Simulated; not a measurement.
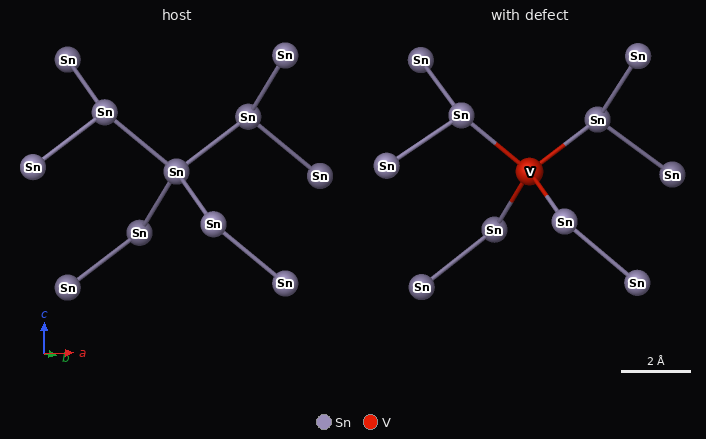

Left: perfect Sn. Right: the same region with one point defect, after relaxing the atoms in a supercell of 32 sites. The picture is a ball-and-stick view of the atoms within 5.4 Å of one point, in a slice 5.0 Å thick across the line of sight, seen from a free direction.

These are results of DFT PBE, scalar-relativistic, plane waves, PAW, not measurements. Set-up: plane-wave cutoff 420 eV; k-point mesh 3 × 3 × 3; occupations gaussian; smearing width 0.1 eV; collinear spin. The cell is small and the k-mesh coarse, so the numbers are rough. The axes drawn are those of the host's conventional cell.

What kind of defect was made?

A tin atom is replaced by vanadium.

The charge state of the cell is 0.

How does the lattice respond?

In the host the Sn atom has 4 Sn at 2.88 Å; the V atom ends with 4 Sn at 2.73 Å. Of the host's atoms, a tin atom moves furthest from its site, by 0.15 Å. Relaxing the atoms from the host's sites lowers the energy by 0.25 eV. At a tolerance of 0.02 Å the relaxed supercell has space group I-43m.

Wall times with 32 atoms in the input, where recorded: PBE single point, 19 s on 4 threads of Arm Neoverse V2; PBE relaxation, 11 min on 4 threads of Arm Neoverse V1. The times give a sense of scale, and aren't a controlled comparison. The machines were shared, so the times are rough. The program was a development build.
